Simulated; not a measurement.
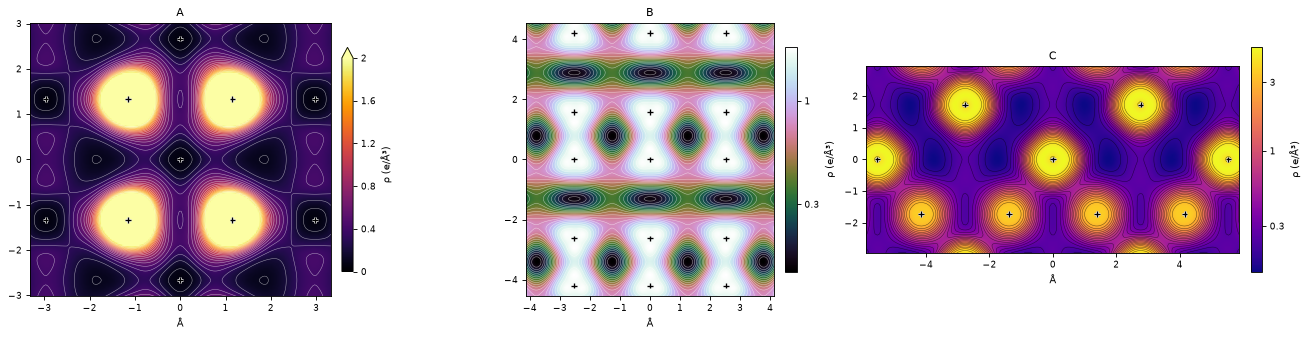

The valence electron density of 3 systems, each on a plane through atoms (crosses mark nuclei in the plane).

Computed with an electronic-structure code, DFT, PBE, PAW with the program's default frozen-core files, scalar-relativistic.

System 1: NbN, the (110) plane of the conventional cell. Space group P6₃/mmc; changed on purpose from its base cell (equal xx and yy strain of +1 %, PAW files).

```
CELL_PARAMETERS angstrom
2.99667 0.00000 0.00000
-1.49834 2.59519 0.00000
0.00000 0.00000 5.53800
ATOMIC_POSITIONS crystal
Nb 0.33333 0.66667 0.25000
Nb 0.66667 0.33333 0.75000
N 0.00000 0.00000 0.00000
N 0.00000 0.00000 0.50000
```

System 2: C, the (100) plane of the conventional cell. Space group P6₃/mmc; changed on purpose from its base cell (zz strain of +2 %, PAW files); computed pressure about −6 GPa in this cell.

```
CELL_PARAMETERS angstrom
2.52210 0.00000 0.00000
-1.26105 2.18420 0.00000
0.00000 0.00000 4.20097
ATOMIC_POSITIONS crystal
C 0.33333 0.66667 0.06250
C 0.66667 0.33333 0.56250
C 0.33333 0.66667 0.43750
C 0.66667 0.33333 0.93750
```

System 3: SiO2, the (100) plane of the conventional cell. Space group C2/m; changed on purpose from its base cell (equal xy, yz and zx shear strains of -1 %, PAW files); computed pressure about 11 GPa in this cell.

```
Si O
1.0
     4.15920    4.15920   -0.04180
    -4.20100    4.20100    0.00000
    -0.01334   -0.01334    2.66780
Si O
4 8
Direct
  0.00000 0.00000 0.00000
  0.50000 0.50000 0.00000
  0.00000 0.50000 0.50000
  0.50000 0.00000 0.50000
  0.30670 0.00000 0.00000
  0.80670 0.50000 0.00000
  0.00000 0.80670 0.50000
  0.50000 0.30670 0.50000
  0.19330 0.50000 0.00000
  0.69330 0.00000 0.00000
  0.00000 0.19330 0.50000
  0.50000 0.69330 0.50000
```

### Match each panel to its system.

Panel A is system 3, SiO2: the plane holds Si and O. Si–O (1.76 Å): the density is about 0.96 e/Å³ at the midpoint. Panel B is system 2, C: the plane holds C. C–C (1.58 Å): ρ at the midpoint is about 1.5 e/Å³. Panel C is system 1, NbN: the plane holds Nb and N. Nb–N (2.22 Å): the density is about 0.55 e/Å³ at the midpoint.

Time and hardware: 3 timed runs behind this (inputs of 4 to 6 atoms) needed 2.7 to 6.2 s of wall time each, on 1 to 2 threads of Arm Neoverse V1 or Arm Neoverse V2. Launch command of the longest: `dft run input.yaml --threads 1 --pin off --max-ram 4096MiB --backend cpu --events-out ev --progress --plain --runs-dir out`. The hosts were shared, and the program was a development build.
